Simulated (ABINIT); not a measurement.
# Dielectric calculation of MgS (part 2 of 2)

The same run, continued: MgS (Fm-3m, 2 atoms in the cell); Kohn-Sham DFT of a periodic cell, LDA, PseudoDojo NC SR LDA v0.4.1 standard, no spin polarisation (ABINIT 10.8.3); cutoff 1142.88 eV, 4×4×4 k-mesh, fixed occupations. The structure derives from an entry of the Crystallography Open Database.

Geometry of the input (Å; fractional positions):
```
0.0000  2.5660  2.5660
2.5660  0.0000  2.5660
2.5660  2.5660  0.0000
S  0.5000  0.5000  0.5000
Mg 0.0000  0.0000  0.0000
```

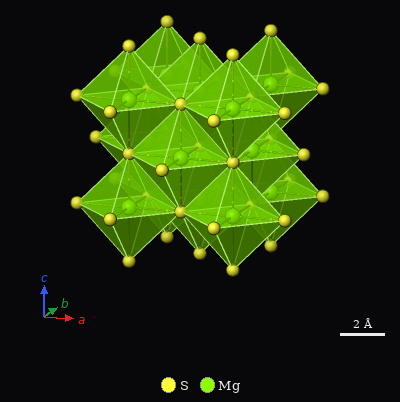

*The structure (polyhedral view of the cell 4 times as large as that of the calculation, set on its symmetry axes, seen slightly off an axis; polyhedra are completed across the faces of the cell). An atom can appear more than once, as a periodic image.*

### Output, continued
```
--- !DatasetInfo
iteration_state: {dtset: 2, }
dimensions: {natom: 2, nkpt: 128, mband: 8, nsppol: 1, nspinor: 1, nspden: 1, mpw: 2976, }
cutoff_energies: {ecut:  42.0, pawecutdg:  -1.0, }
electrons: {nelect:   1.60000000E+01, charge:   0.00000000E+00, occopt:   1.00000000E+00, tsmear:   1.00000000E-02, }
meta: {optdriver: 1, rfelfd: 2, }
...

 mkfilename : getwfk/=0, take file _WFK from output of DATASET   1.

 Exchange-correlation functional for the present dataset will be:
  LDA: Perdew-Wang 92 LSD fit to Ceperley-Alder data - ixc=7
  J.P.Perdew and Y.Wang, PRB 45, 13244 (1992)

 Real(R)+Recip(G) space primitive vectors, cartesian coordinates (Bohr,Bohr^-1):
 R(1)=  0.0000000  4.8489546  4.8489546  G(1)= -0.1031150  0.1031150  0.1031150
 R(2)=  4.8489546  0.0000000  4.8489546  G(2)=  0.1031150 -0.1031150  0.1031150
 R(3)=  4.8489546  4.8489546  0.0000000  G(3)=  0.1031150  0.1031150 -0.1031150
 Unit cell volume ucvol=  2.2802073E+02 bohr^3
 Angles (23,13,12)=  6.00000000E+01  6.00000000E+01  6.00000000E+01 degrees
 setup1 : take into account q-point for computing boxcut.

 getcut: wavevector=  0.0000  0.0000  0.0000  ngfft=  45  45  45
         ecut(hartree)=     42.000   => boxcut(ratio)=   2.19938
--------------------------------------------------------------------------------

 ==>  initialize data related to q vector <==

 The list of irreducible perturbations for this q vector is:
    1)    idir= 1    ipert=   3
    2)    idir= 2    ipert=   3
    3)    idir= 3    ipert=   3

================================================================================

--------------------------------------------------------------------------------
 Perturbation wavevector (in red.coord.)   0.000000  0.000000  0.000000
 Perturbation : derivative vs k along direction   1
 The set of symmetries contains only one element for this perturbation.
 symkpt : not enough symmetry to change the number of k points.

--------------------------------------------------------------------------------

--------------------------------------------------------------------------------

 Initialisation of the first-order wave-functions :
  ireadwf=   0

--- !BeginCycle
iteration_state: {dtset: 2, }
solver: {iscf: -3, nstep: 80, nline: 4, wfoptalg: 0, }
tolerances: {tolwfr: 1.00E-18, }
...

     iter   2DEtotal(Ha)        deltaE(Ha) residm    vres2
-ETOT  1  -22.476044420217     -2.248E+01 2.199E-01 0.000E+00
 ETOT  2  -22.493861627702     -1.782E-02 3.028E-04 0.000E+00
 ETOT  3  -22.493900214294     -3.859E-05 1.596E-06 0.000E+00
 ETOT  4  -22.493900344775     -1.305E-07 5.512E-09 0.000E+00
 ETOT  5  -22.493900345285     -5.099E-10 3.652E-11 0.000E+00
 ETOT  6  -22.493900345287     -2.270E-12 1.942E-13 0.000E+00
 ETOT  7  -22.493900345287     -7.105E-15 1.600E-15 0.000E+00
 ETOT  8  -22.493900345287      4.263E-14 9.104E-18 0.000E+00
 ETOT  9  -22.493900345287     -2.132E-14 9.980E-19 0.000E+00

 At SCF step    9   max residual=  9.98E-19 < tolwfr=  1.00E-18 =>converged.
================================================================================

 ----iterations are completed or convergence reached----

 Mean square residual over all n,k,spin=   50.647E-20; max=  99.798E-20
 dfpt_looppert : ek2=    4.0297188766E+01
          f-sum rule ratio=    1.0009183607E+00 (note : ecutsm/=0)
 Expectation of eigenvalue derivatives (hartree) for nkpt= 128  k points:
  (in case of degenerate eigenvalues, averaged derivative)
 kpt#   1, nband=  8, wtk=  0.00781, kpt= -0.1250 -0.2500  0.0000 (reduced coord)
  -0.00001   -0.00012    0.00016    0.00023   -0.02947   -0.08906    0.11563    0.17142
 prteigrs : prtvol=0 or 1, do not print more k-points.

 2DEtotal=   -0.2249390035E+02 Ha. Also 2DEtotal=   -0.612090210474E+03 eV
    (  non-var. 2DEtotal :   -2.2493900344E+01 Ha)

--------------------------------------------------------------------------------
 Perturbation wavevector (in red.coord.)   0.000000  0.000000  0.000000
 Perturbation : derivative vs k along direction   2
 The set of symmetries contains only one element for this perturbation.
 symkpt : not enough symmetry to change the number of k points.

--------------------------------------------------------------------------------

--------------------------------------------------------------------------------

 Initialisation of the first-order wave-functions :
  ireadwf=   0

--- !BeginCycle
iteration_state: {dtset: 2, }
solver: {iscf: -3, nstep: 80, nline: 4, wfoptalg: 0, }
tolerances: {tolwfr: 1.00E-18, }
...

     iter   2DEtotal(Ha)        deltaE(Ha) residm    vres2
-ETOT  1  -22.476044419874     -2.248E+01 2.199E-01 0.000E+00
 ETOT  2  -22.493861627359     -1.782E-02 3.028E-04 0.000E+00
 ETOT  3  -22.493900213951     -3.859E-05 1.596E-06 0.000E+00
 ETOT  4  -22.493900344432     -1.305E-07 5.512E-09 0.000E+00
 ETOT  5  -22.493900344942     -5.100E-10 3.652E-11 0.000E+00
 ETOT  6  -22.493900344944     -2.245E-12 1.942E-13 0.000E+00
 ETOT  7  -22.493900344944     -3.197E-14 1.600E-15 0.000E+00
 ETOT  8  -22.493900344944     -3.553E-15 9.104E-18 0.000E+00
 ETOT  9  -22.493900344944      1.066E-14 9.980E-19 0.000E+00

 At SCF step    9   max residual=  9.98E-19 < tolwfr=  1.00E-18 =>converged.
================================================================================

 ----iterations are completed or convergence reached----

 Mean square residual over all n,k,spin=   50.638E-20; max=  99.798E-20
 dfpt_looppert : ek2=    4.0297188766E+01
          f-sum rule ratio=    1.0009183607E+00 (note : ecutsm/=0)
 Expectation of eigenvalue derivatives (hartree) for nkpt= 128  k points:
  (in case of degenerate eigenvalues, averaged derivative)
 kpt#   1, nband=  8, wtk=  0.00781, kpt= -0.1250 -0.2500  0.0000 (reduced coord)
  -0.00005    0.00083    0.00014    0.00012   -0.13848    0.47770    0.07981    0.09517
 prteigrs : prtvol=0 or 1, do not print more k-points.

 2DEtotal=   -0.2249390034E+02 Ha. Also 2DEtotal=   -0.612090210465E+03 eV
    (  non-var. 2DEtotal :   -2.2493900344E+01 Ha)

--------------------------------------------------------------------------------
 Perturbation wavevector (in red.coord.)   0.000000  0.000000  0.000000
 Perturbation : derivative vs k along direction   3
 The set of symmetries contains only one element for this perturbation.
 symkpt : not enough symmetry to change the number of k points.

--------------------------------------------------------------------------------

--------------------------------------------------------------------------------

 Initialisation of the first-order wave-functions :
  ireadwf=   0

--- !BeginCycle
iteration_state: {dtset: 2, }
solver: {iscf: -3, nstep: 80, nline: 4, wfoptalg: 0, }
tolerances: {tolwfr: 1.00E-18, }
...

     iter   2DEtotal(Ha)        deltaE(Ha) residm    vres2
-ETOT  1  -22.476044419531     -2.248E+01 2.199E-01 0.000E+00
 ETOT  2  -22.493861627016     -1.782E-02 3.028E-04 0.000E+00
 ETOT  3  -22.493900213608     -3.859E-05 1.596E-06 0.000E+00
 ETOT  4  -22.493900344089     -1.305E-07 5.512E-09 0.000E+00
 ETOT  5  -22.493900344599     -5.102E-10 3.652E-11 0.000E+00
 ETOT  6  -22.493900344601     -2.139E-12 1.942E-13 0.000E+00
 ETOT  7  -22.493900344601     -1.315E-13 1.600E-15 0.000E+00
 ETOT  8  -22.493900344601      6.750E-14 9.104E-18 0.000E+00
 ETOT  9  -22.493900344601      0.000E+00 9.980E-19 0.000E+00

 At SCF step    9   max residual=  9.98E-19 < tolwfr=  1.00E-18 =>converged.
================================================================================

 ----iterations are completed or convergence reached----

 Mean square residual over all n,k,spin=   50.648E-20; max=  99.798E-20
 dfpt_looppert : ek2=    4.0297188766E+01
          f-sum rule ratio=    1.0009183607E+00 (note : ecutsm/=0)
 Expectation of eigenvalue derivatives (hartree) for nkpt= 128  k points:
  (in case of degenerate eigenvalues, averaged derivative)
 kpt#   1, nband=  8, wtk=  0.00781, kpt= -0.1250 -0.2500  0.0000 (reduced coord)
   0.00003   -0.00035   -0.00015   -0.00017    0.08397   -0.19432   -0.09772   -0.13329
 prteigrs : prtvol=0 or 1, do not print more k-points.

 2DEtotal=   -0.2249390034E+02 Ha. Also 2DEtotal=   -0.612090210456E+03 eV
    (  non-var. 2DEtotal :   -2.2493900343E+01 Ha)
================================================================================

 ---- first-order wavefunction calculations are completed ----

 Total localisation tensor (bohr^2) in cartesian coordinates
  WARNING : still subject to testing - especially symmetries.
      direction              matrix element
   alpha     beta       real part   imaginary part
     1        1       1.2557928679    0.0000000000
     1        2       0.6278964340    0.0000000000
     1        3       0.6278964340    0.0000000000
     2        1       0.6278964340    0.0000000000
     2        2       1.2557928679   -0.0000000000
     2        3       0.6278964340   -0.0000000000
     3        1       0.6278964340    0.0000000000
     3        2       0.6278964340   -0.0000000000
     3        3       1.2557928679   -0.0000000000

 respfn : d/dk was computed, but no 2DTE, so no DDB output.

================================================================================
== DATASET  3 ==================================================================

--- !DatasetInfo
iteration_state: {dtset: 3, }
dimensions: {natom: 2, nkpt: 128, mband: 8, nsppol: 1, nspinor: 1, nspden: 1, mpw: 2976, }
cutoff_energies: {ecut:  42.0, pawecutdg:  -1.0, }
electrons: {nelect:   1.60000000E+01, charge:   0.00000000E+00, occopt:   1.00000000E+00, tsmear:   1.00000000E-02, }
meta: {optdriver: 1, rfelfd: 3, }
...

 mkfilename : getwfk/=0, take file _WFK from output of DATASET   1.

 mkfilename : getddk/=0, take file _1WF from output of DATASET   2.

 Exchange-correlation functional for the present dataset will be:
  LDA: Perdew-Wang 92 LSD fit to Ceperley-Alder data - ixc=7
  J.P.Perdew and Y.Wang, PRB 45, 13244 (1992)

 Real(R)+Recip(G) space primitive vectors, cartesian coordinates (Bohr,Bohr^-1):
 R(1)=  0.0000000  4.8489546  4.8489546  G(1)= -0.1031150  0.1031150  0.1031150
 R(2)=  4.8489546  0.0000000  4.8489546  G(2)=  0.1031150 -0.1031150  0.1031150
 R(3)=  4.8489546  4.8489546  0.0000000  G(3)=  0.1031150  0.1031150 -0.1031150
 Unit cell volume ucvol=  2.2802073E+02 bohr^3
 Angles (23,13,12)=  6.00000000E+01  6.00000000E+01  6.00000000E+01 degrees
 setup1 : take into account q-point for computing boxcut.

 getcut: wavevector=  0.0000  0.0000  0.0000  ngfft=  45  45  45
         ecut(hartree)=     42.000   => boxcut(ratio)=   2.19938
--------------------------------------------------------------------------------

 ==>  initialize data related to q vector <==

 The list of irreducible perturbations for this q vector is:
    1)    idir= 1    ipert=   4

================================================================================

 The perturbation idir=   2  ipert=   4 is
 symmetric of a previously calculated perturbation.
 So, its SCF calculation is not needed.

 The perturbation idir=   3  ipert=   4 is
 symmetric of a previously calculated perturbation.
 So, its SCF calculation is not needed.

--------------------------------------------------------------------------------
 Perturbation wavevector (in red.coord.)   0.000000  0.000000  0.000000
 Perturbation : homogeneous electric field along direction   1
 The set of symmetries contains only one element for this perturbation.
 symkpt : not enough symmetry to change the number of k points.

--------------------------------------------------------------------------------

--------------------------------------------------------------------------------

 Initialisation of the first-order wave-functions :
  ireadwf=   0

--- !BeginCycle
iteration_state: {dtset: 3, }
solver: {iscf: 7, nstep: 80, nline: 4, wfoptalg: 0, }
tolerances: {tolvrs: 1.00E-08, }
...

     iter   2DEtotal(Ha)        deltaE(Ha) residm    vres2
-ETOT  1  -94.941868060740     -9.494E+01 3.037E+00 6.538E+04
 ETOT  2  -104.63829594466     -9.696E+00 6.770E-02 6.067E+03
 ETOT  3  -105.96607967307     -1.328E+00 7.542E-03 5.549E+01
 ETOT  4  -105.97623751168     -1.016E-02 7.437E-05 1.456E-01
 ETOT  5  -105.97626463076     -2.712E-05 1.219E-07 3.538E-03
 ETOT  6  -105.97626532033     -6.896E-07 2.804E-09 1.450E-05
 ETOT  7  -105.97626532361     -3.273E-09 1.215E-11 4.434E-07
 ETOT  8  -105.97626532369     -8.559E-11 6.846E-13 2.587E-09

 At SCF step    8       vres2   =  2.59E-09 < tolvrs=  1.00E-08 =>converged.
-open ddk wf file :runo_DS2_1WF7
-open ddk wf file :runo_DS2_1WF8
-open ddk wf file :runo_DS2_1WF9
================================================================================

 ----iterations are completed or convergence reached----

 Mean square residual over all n,k,spin=   94.530E-15; max=  68.460E-14

 2DEtotal=   -0.1059762653E+03 Ha. Also 2DEtotal=   -0.288376108863E+04 eV
    (  non-var. 2DEtotal :   -1.0597626305E+02 Ha)
================================================================================

 ---- first-order wavefunction calculations are completed ----

 ==> Compute Derivative Database <==
 The violation of the charge neutrality conditions
 by the effective charges is as follows :
    atom        electric field
 displacement     direction
       1               1       -0.010691        0.000000
       1               2        0.000000        0.000000
       1               3        0.000000        0.000000
       2               1        0.000000        0.000000
       2               2       -0.010691        0.000000
       2               3       -0.000000        0.000000
       3               1       -0.000000        0.000000
       3               2       -0.000000        0.000000
       3               3       -0.010691        0.000000

 Effective charge tensors after
 imposition of the charge neutrality (if requested by user),
 and eventual restriction to some part :
   atom    displacement
         1         1   -2.307547E+00    1.158337E-15    5.635272E-17
         1         2    1.158337E-15   -2.307547E+00   -6.229249E-17
         1         3   -1.158337E-15   -1.158337E-15   -2.307547E+00
         2         1    2.307547E+00   -1.158337E-15   -5.635272E-17
         2         2   -1.158337E-15    2.307547E+00    6.229249E-17
         2         3    1.158337E-15    1.158337E-15    2.307547E+00
 Now, the imaginary part of the dynamical matrix is zeroed

  Dielectric tensor, in cartesian coordinates,
     j1       j2             matrix element
  dir pert dir pert     real part    imaginary part

   1    4   1    4         5.6378783727        -0.0000000000

   2    4   2    4         5.6378783727        -0.0000000000

   3    4   3    4         5.6378783727        -0.0000000000

  Effective charges, in cartesian coordinates,
  (from electric field response)
   if specified in the inputs, charge neutrality has been imposed
     j1       j2             matrix element
  dir pert dir pert     real part    imaginary part

   1    1   1    4        -2.3075472456         0.0000000000
   1    2   1    4         2.3075472456         0.0000000000

   2    1   2    4        -2.3075472456         0.0000000000
   2    2   2    4         2.3075472456         0.0000000000

   3    1   3    4        -2.3075472456         0.0000000000
   3    2   3    4         2.3075472456         0.0000000000

== END DATASET(S) ==============================================================
================================================================================

 -outvars: echo values of variables after computation  --------
            acell      6.8574573025E+00  6.8574573025E+00  6.8574573025E+00 Bohr
           etotal1    -7.0449501841E+01
           etotal2    -2.2493900345E+01
           etotal3    -1.0597626532E+02
            fcart1    -0.0000000000E+00 -0.0000000000E+00 -0.0000000000E+00
                      -0.0000000000E+00 -0.0000000000E+00 -0.0000000000E+00
            fcart3     0.0000000000E+00  0.0000000000E+00  0.0000000000E+00
                       0.0000000000E+00  0.0000000000E+00  0.0000000000E+00
            rprim      0.0000000000E+00  7.0710678120E-01  7.0710678120E-01
                       7.0710678120E-01  0.0000000000E+00  7.0710678120E-01
                       7.0710678120E-01  7.0710678120E-01  0.0000000000E+00
           strten1     3.9221089105E-07  3.9221089105E-07  3.9221089105E-07
                       0.0000000000E+00  0.0000000000E+00  0.0000000000E+00
           strten3     0.0000000000E+00  0.0000000000E+00  0.0000000000E+00
                       0.0000000000E+00  0.0000000000E+00  0.0000000000E+00
           xangst      2.5659562483E+00  2.5659562483E+00  2.5659562483E+00
                       0.0000000000E+00  0.0000000000E+00  0.0000000000E+00
             xred      5.0000000000E-01  5.0000000000E-01  5.0000000000E-01
                       0.0000000000E+00  0.0000000000E+00  0.0000000000E+00
 Calculation completed.
```

### File anaddb.abo
```
.Version 10.8.3 of ANADDB
================================================================================

 -outvars_anaddb: echo values of input variables ----------------------

 Flags :
     dieflag         2
 Miscellaneous information :
         asr         1

================================================================================

 read the DDB information and perform some checks

  ==== Info on the Cryst% object ====
 Real(R)+Recip(G) space primitive vectors, cartesian coordinates (Bohr,Bohr^-1):
 R(1)=  0.0000000  4.8489546  4.8489546  G(1)= -0.1031150  0.1031150  0.1031150
 R(2)=  4.8489546  0.0000000  4.8489546  G(2)=  0.1031150 -0.1031150  0.1031150
 R(3)=  4.8489546  4.8489546  0.0000000  G(3)=  0.1031150  0.1031150 -0.1031150
 Unit cell volume ucvol=  2.2802073E+02 bohr^3
 Angles (23,13,12)=  6.00000000E+01  6.00000000E+01  6.00000000E+01 degrees
 Time-reversal symmetry is present
 Reduced atomic positions [iatom, xred, symbol]:
    1)    0.5000000  0.5000000  0.5000000   S
    2)    0.0000000  0.0000000  0.0000000  Mg

 DDB file with 3 blocks has been read.

================================================================================

 Dielectric Tensor and Effective Charges

 anaddb : Zero the imaginary part of the Dynamical Matrix at Gamma,
   and impose the ASR on the effective charges

 The violation of the charge neutrality conditions
 by the effective charges is as follows :
    atom        electric field
 displacement     direction
       1               1       -0.010691        0.000000
       1               2       -0.000000        0.000000
       1               3       -0.000000        0.000000
       2               1       -0.000000        0.000000
       2               2       -0.010691        0.000000
       2               3        0.000000        0.000000
       3               1        0.000000        0.000000
       3               2        0.000000        0.000000
       3               3       -0.010691        0.000000

 Effective charge tensors after
 imposition of the charge neutrality (if requested by user),
 and eventual restriction to some part :
   atom    displacement
         1         1   -2.307547E+00   -1.410144E-16   -1.409488E-16
         1         2   -1.410144E-16   -2.307547E+00    1.410800E-16
         1         3    1.410144E-16    1.410144E-16   -2.307547E+00
         2         1    2.307547E+00    1.410144E-16    1.409488E-16
         2         2    1.410144E-16    2.307547E+00   -1.410800E-16
         2         3   -1.410144E-16   -1.410144E-16    2.307547E+00
 Now, the imaginary part of the dynamical matrix is zeroed

================================================================================

 anaddb : the run completed successfully.
```

Timing: the ABINIT run behind this (2 atoms in its input) took 5.5 min of wall time on one thread of Arm Neoverse V1. The host was shared with other jobs, which can slow a run.
